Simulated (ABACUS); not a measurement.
# Electronic-structure run of CuI (part 1 of 2)

System: CuI (2 atoms in the cell).
Method: Kohn-Sham DFT of a periodic cell, PBE, GBRV ultrasoft 1.5 PBE, no spin polarisation (ABACUS 3.10.1).

The structure derives from an entry of the Crystallography Open Database. It belongs to a series of runs on one base structure; here: bands on the converged density.

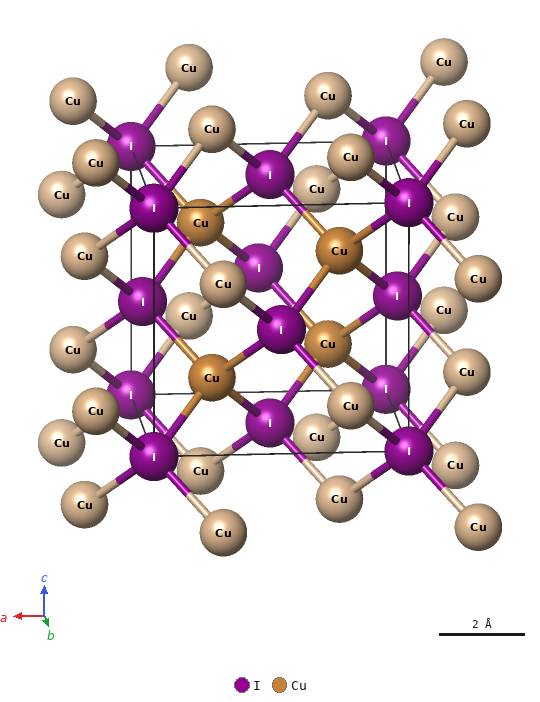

Figure 1. The structure as given in the input (ball-and-stick view of the cell 4 times as large as that of the calculation, set on its symmetry axes, seen at an oblique angle; neighbours outside the cell are drawn fainter).

## Input
```
INPUT_PARAMETERS
suffix              CuI
calculation         nscf
basis_type          pw
pseudo_dir          ./
symmetry            -1
dft_functional      pbe
ecutwfc             40.0
pseudo_rcut         10
nspin               1
nbands              23
ks_solver           dav
smearing_method     fd
smearing_sigma      0.00367493
scf_thr             1e-08
scf_nmax            100
mixing_type         broyden
mixing_beta         0.7
ecutrho             320.0
init_chg            file
pw_diag_thr         1e-07
out_band            1
kpar                4
```

## File STRU
```
ATOMIC_SPECIES
I 126.9045 i_pbe_v1.uspp.F.UPF
Cu 63.5460 cu_pbe_v1.2.uspp.F.UPF

LATTICE_CONSTANT
1.8897261246

LATTICE_VECTORS
0.0000000000 3.0315000000 3.0315000000
3.0315000000 0.0000000000 3.0315000000
3.0315000000 3.0315000000 0.0000000000

ATOMIC_POSITIONS
Direct

I
0.0
1
0.0000000000 0.0000000000 0.0000000000 1 1 1

Cu
0.0
1
0.7500000000 0.7500000000 0.7500000000 1 1 1
```

## File KPT
```
K_POINTS
12
Line
0.00000000 0.00000000 0.00000000 10 // G
0.50000000 0.00000000 0.50000000 10 // X
0.50000000 0.25000000 0.75000000 10 // W
0.37500000 0.37500000 0.75000000 10 // K
0.00000000 0.00000000 0.00000000 10 // G
0.50000000 0.50000000 0.50000000 10 // L
0.62500000 0.25000000 0.62500000 10 // U
0.50000000 0.25000000 0.75000000 10 // W
0.50000000 0.50000000 0.50000000 10 // L
0.37500000 0.37500000 0.75000000 1 // K
0.62500000 0.25000000 0.62500000 10 // U
0.50000000 0.00000000 0.50000000 1 // X
```

Hardware: 4 threads of Intel Xeon (Sapphire Rapids), 16 GiB of memory available, shared host.

Launch command:
```bash
OMP_NUM_THREADS=1 mpirun -np 4 abacus > log
```

## Log
```
ABACUS v3.10.1

               Atomic-orbital Based Ab-initio Computation at UStc

 ------------------------------------------------------------------------------------

 READING GENERAL INFORMATION
                           global_out_dir = OUT.CuI/
                           global_in_card = INPUT
                               pseudo_dir = ./
                              orbital_dir =
                                    DSIZE = 4
                                    GSIZE = 1

 READING UNITCELL INFORMATION
                                    ntype = 2
                  lattice constant (Bohr) = 1.88973
              lattice constant (Angstrom) = 1

 READING ATOM TYPE 1
                               atom label = I
                      L=0, number of zeta = 1
                      L=1, number of zeta = 1
                      L=2, number of zeta = 1
             number of atom for this type = 1

 READING ATOM TYPE 2
                               atom label = Cu
                      L=0, number of zeta = 1
                      L=1, number of zeta = 1
                      L=2, number of zeta = 1
             number of atom for this type = 1

                        TOTAL ATOM NUMBER = 2
DIRECT COORDINATES
    atom                   x                   y                   z     mag                  vx                  vy                  vz
taud_I1            0.0000000000        0.0000000000        0.0000000000  0.0000        0.0000000000        0.0000000000        0.0000000000
taud_Cu1            0.7500000000        0.7500000000        0.7500000000  0.0000        0.0000000000        0.0000000000        0.0000000000

                          Volume (Bohr^3) = 376.01
                             Volume (A^3) = 55.7189

 Lattice vectors: (Cartesian coordinate: in unit of a_0)
                   +0             +3.0315             +3.0315
              +3.0315                  +0             +3.0315
              +3.0315             +3.0315                  +0
 Reciprocal vectors: (Cartesian coordinate: in unit of 2 pi/a_0)
            -0.164935           +0.164935           +0.164935
            +0.164935           -0.164935           +0.164935
            +0.164935           +0.164935           -0.164935
 The esolver type has been set to : ksdft_pw

                PAO radial cut off (Bohr) = 10

 Read in pseudopotential file is i_pbe_v1.uspp.F.UPF
                     pseudopotential type = US
          exchange-correlation functional = PBE
                 nonlocal core correction = 1
                        valence electrons = 7
                                     lmax = 2
                           number of zeta = 2
                     number of projectors = 6
                           L of projector = 0
                           L of projector = 0
                           L of projector = 1
                           L of projector = 1
                           L of projector = 2
                           L of projector = 2
                PAO radial cut off (Bohr) = 10

 Read in pseudopotential file is cu_pbe_v1.2.uspp.F.UPF
                     pseudopotential type = US
          exchange-correlation functional = PBE
                 nonlocal core correction = 1
                        valence electrons = 19
                                     lmax = 2
                           number of zeta = 5
                     number of projectors = 6
                           L of projector = 0
                           L of projector = 0
                           L of projector = 1
                           L of projector = 1
                           L of projector = 2
                           L of projector = 2
     initial pseudo atomic orbital number = 17

 SETUP THE ELECTRONS NUMBER
             electron number of element I = 7
       total electron number of element I = 7
            electron number of element Cu = 19
      total electron number of element Cu = 19
            AUTOSET number of electrons:  = 26
                           occupied bands = 13
                                   NBANDS = 23
                                   NLOCAL = 18

%%%%%%%%%%%%%%%%%%%%%%%%%%%%%%%%%%%%%%%%%%%%%%%%%%%%%%%%%%%%%%%%%%%%%%%%%%%%%%%%%%%%%%%%%%%%%%%%%%%%%%%%%%
 Warning: the number of valence electrons in pseudopotential > 11 for Cu: [Ar] 3d10 4s1
 Pseudopotentials with additional electrons can yield (more) accurate outcomes, but may be less efficient.
 If you're confident that your chosen pseudopotential is appropriate, you can safely ignore this warning.
%%%%%%%%%%%%%%%%%%%%%%%%%%%%%%%%%%%%%%%%%%%%%%%%%%%%%%%%%%%%%%%%%%%%%%%%%%%%%%%%%%%%%%%%%%%%%%%%%%%%%%%%%%

 SETUP THE PLANE WAVE BASIS
 energy cutoff for charge/potential (unit:Ry) = 160
            fft grid for charge/potential = [ 36, 36, 36 ]
                        fft grid division = [ 1, 1, 1 ]
        big fft grid for charge/potential = [ 48, 48, 48 ]
                                     nbxx = 110592
                                     nrxx = 46656

 SETUP PLANE WAVES FOR CHARGE/POTENTIAL
                    number of plane waves = 12939
                         number of sticks = 733

 PARALLEL PW FOR CHARGE/POTENTIAL
     PROC   COLUMNS(POT)             PW
        1            733          12939
 --------------- sum -------------------
        1            733          12939
                            number of |g| = 180
                                  max |g| = 14.4723
                                  min |g| = 0

 energy cutoff for dense charge/potential (unit:Ry) = 320
      fft grid for dense charge/potential = [ 48, 48, 48 ]
                                     nrxx = 110592

 SETUP PLANE WAVES FOR dense CHARGE/POTENTIAL
                    number of plane waves = 36325
                         number of sticks = 1453

 PARALLEL PW FOR dense CHARGE/POTENTIAL
     PROC   COLUMNS(POT)             PW
        1           1453          36325
 --------------- sum -------------------
        1           1453          36325
                            number of |g| = 357
                                  max |g| = 28.9445
                                  min |g| = 0

----------- Double Check Mixing Parameters Begin ------------
mixing_type: broyden
mixing_beta: 0.7
mixing_gg0: 1
mixing_gg0_min: 0.1
mixing_ndim: 8
----------- Double Check Mixing Parameters End ------------

 SETUP K-POINTS
                                    nspin = 1
                                   nkstot = 102
K-POINTS DIRECT COORDINATES
 KPOINTS    DIRECT_X    DIRECT_Y    DIRECT_Z  WEIGHT
       1  0.00000000  0.00000000  0.00000000  1.0000
       2  0.05000000  0.00000000  0.05000000  1.0000
       3  0.10000000  0.00000000  0.10000000  1.0000
       4  0.15000000  0.00000000  0.15000000  1.0000
       5  0.20000000  0.00000000  0.20000000  1.0000
       6  0.25000000  0.00000000  0.25000000  1.0000
       7  0.30000000  0.00000000  0.30000000  1.0000
       8  0.35000000  0.00000000  0.35000000  1.0000
       9  0.40000000  0.00000000  0.40000000  1.0000
      10  0.45000000  0.00000000  0.45000000  1.0000
      11  0.50000000  0.00000000  0.50000000  1.0000
      12  0.50000000  0.02500000  0.52500000  1.0000
      13  0.50000000  0.05000000  0.55000000  1.0000
      14  0.50000000  0.07500000  0.57500000  1.0000
      15  0.50000000  0.10000000  0.60000000  1.0000
      16  0.50000000  0.12500000  0.62500000  1.0000
      17  0.50000000  0.15000000  0.65000000  1.0000
      18  0.50000000  0.17500000  0.67500000  1.0000
      19  0.50000000  0.20000000  0.70000000  1.0000
      20  0.50000000  0.22500000  0.72500000  1.0000
      21  0.50000000  0.25000000  0.75000000  1.0000
      22  0.48750000  0.26250000  0.75000000  1.0000
      23  0.47500000  0.27500000  0.75000000  1.0000
      24  0.46250000  0.28750000  0.75000000  1.0000
      25  0.45000000  0.30000000  0.75000000  1.0000
      26  0.43750000  0.31250000  0.75000000  1.0000
      27  0.42500000  0.32500000  0.75000000  1.0000
      28  0.41250000  0.33750000  0.75000000  1.0000
      29  0.40000000  0.35000000  0.75000000  1.0000
      30  0.38750000  0.36250000  0.75000000  1.0000
[... 72 further k points ...]

           k-point number in this process = 26
       minimum distributed K point number = 25

[... K-POINTS CARTESIAN COORDINATES: 26 rows ...]

[... K-POINTS DIRECT COORDINATES: 26 rows ...]

 SETUP PLANE WAVES FOR WAVE FUNCTIONS
     energy cutoff for wavefunc (unit:Ry) = 40
              fft grid for wave functions = [ 36, 36, 36 ]
                    number of plane waves = 2109
                         number of sticks = 211

 PARALLEL PW FOR WAVE FUNCTIONS
     PROC   COLUMNS(POT)             PW
        1            211           2109
 --------------- sum -------------------
        1            211           2109

 SETUP NONLOCAL PSEUDOPOTENTIALS IN PLANE WAVE BASIS
 I non-local projectors:
 projector 1 L=0
 projector 2 L=0
 projector 3 L=1
 projector 4 L=1
 projector 5 L=2
 projector 6 L=2
 Cu non-local projectors:
 projector 1 L=0
 projector 2 L=0
 projector 3 L=1
 projector 4 L=1
 projector 5 L=2
 projector 6 L=2
      TOTAL NUMBER OF NONLOCAL PROJECTORS = 36

 Init Non-Local PseudoPotential table :
 Init Non-Local-Pseudopotential done.

                                     npwx = 1639

 Make real space PAO into reciprocal space.
       max mesh points in Pseudopotential = 771
     dq(describe PAO in reciprocal space) = 0.01
                                    max q = 763

 number of pseudo atomic orbitals for I is 2
WARNING: norm of atomic wavefunction # 2 of atomic type I is 0.999989, renormalized

 number of pseudo atomic orbitals for Cu is 5
WARNING: norm of atomic wavefunction # 5 of atomic type Cu is 0.999952, renormalized
```
